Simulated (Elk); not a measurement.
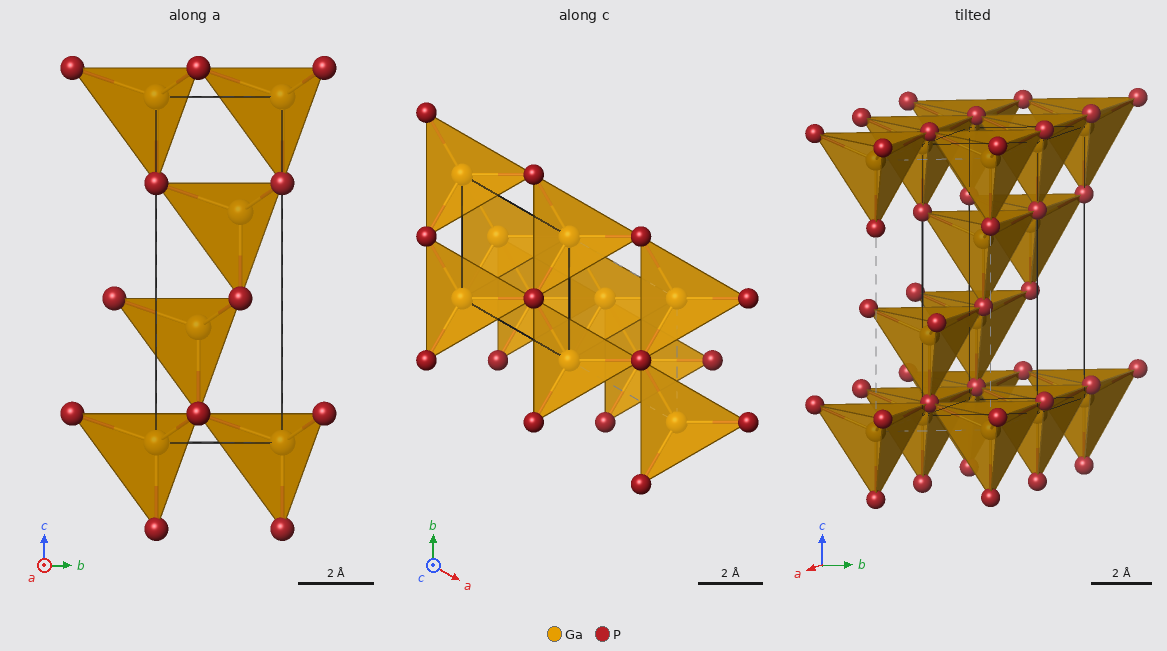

Crystal structure, polyhedral style, seen along the a axis, along the c axis and slightly off an axis. A 2×1×1 array of cells is drawn; the conventional unit cell has the solid edges. Some neighbours outside the box are added. Cell: a = 3.893 Å, b = 3.893 Å, c = 9.252 Å, α = 90.00°, β = 90.00°, γ = 120.00°.

- Chemical formula GaP.
- Space group R3m (No. 160), lattice rhombohedral (trigonal R).
- With Z = 3, the cell contains 3 Ga, 3 P.
- The polyhedra are GaP4 tetrahedra; they share corners.
- Ga is linked to four P in a tetrahedral arrangement at about 2.3 to 2.4 Å. Each P has four Ga in a tetrahedral arrangement at about 2.3 to 2.4 Å.
- The bonds build a three-dimensional framework.

The initial geometry was a structure as deposited in the Crystallography Open Database. The cell was then strained or its atoms displaced on purpose. A calculation with Elk used it as input.

Run time: the Elk run behind this (2 atoms in its input) took 7 min of wall time on one thread of Arm Neoverse N1. The command was `OMP_NUM_THREADS=1 elk`. The host was shared, so the time is rough.
